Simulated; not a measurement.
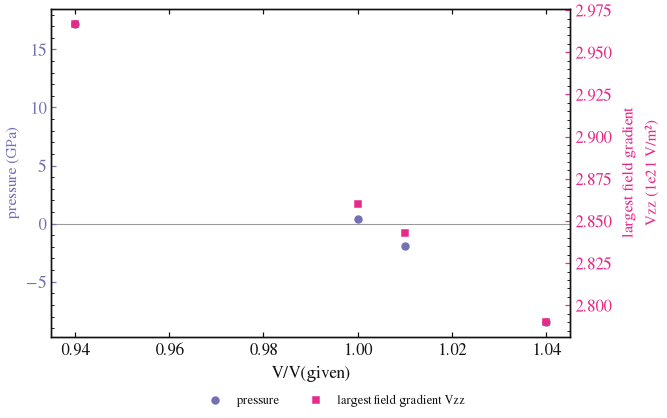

Plotted: pressure and largest field gradient Vzz against V/V(given) for BN, space group P6_3/mmc (No. 194).

Structure:
```
B N
1.0
     2.50399    0.00000    0.00000
    -1.25200    2.16852    0.00000
     0.00000    0.00000    6.66120
B N
2 2
Cartesian
  0.0000 1.4457 1.6653
  1.2520 0.7228 4.9959
  0.0000 1.4457 4.9959
  1.2520 0.7228 1.6653
```

Computed with an electronic-structure code: periodic Kohn-Sham DFT of a crystal at fixed atoms, scaled to the stated factor times the given cell; pressure positive in compression. Level: PBEsol.

- method: all-electron PAW
- relativity: scalar
- k mesh: 11×11×4
- occupations: Fermi–Dirac
- smearing width: 0.02 eV
- nucleus: Gaussian

V(given) is 9.04 Å³/atom.

The point at V/V(given) 0.98 is left out of the plot. What does the calculation give there?

```csv
V/V(given),pressure (GPa),largest field gradient Vzz (1e21 V/m²)
0.98,5.5,2.896
```

Limits of the calculation: the atomic fractions, and in a volume scan the shape, are frozen while scaling, which makes layered, chain and framework solids too stiff.

Timing: 5 timed runs behind this (inputs of 4 atoms) needed 6.1 to 14 s of wall time each (median 6.2 s), on one thread of Arm Neoverse V2. Launch command: `dft run input.yaml --threads 1 --pin off --max-ram 6144MiB --backend cpu --events-out ev --progress --plain --runs-dir out`. The hosts were shared, and the program was a development build.
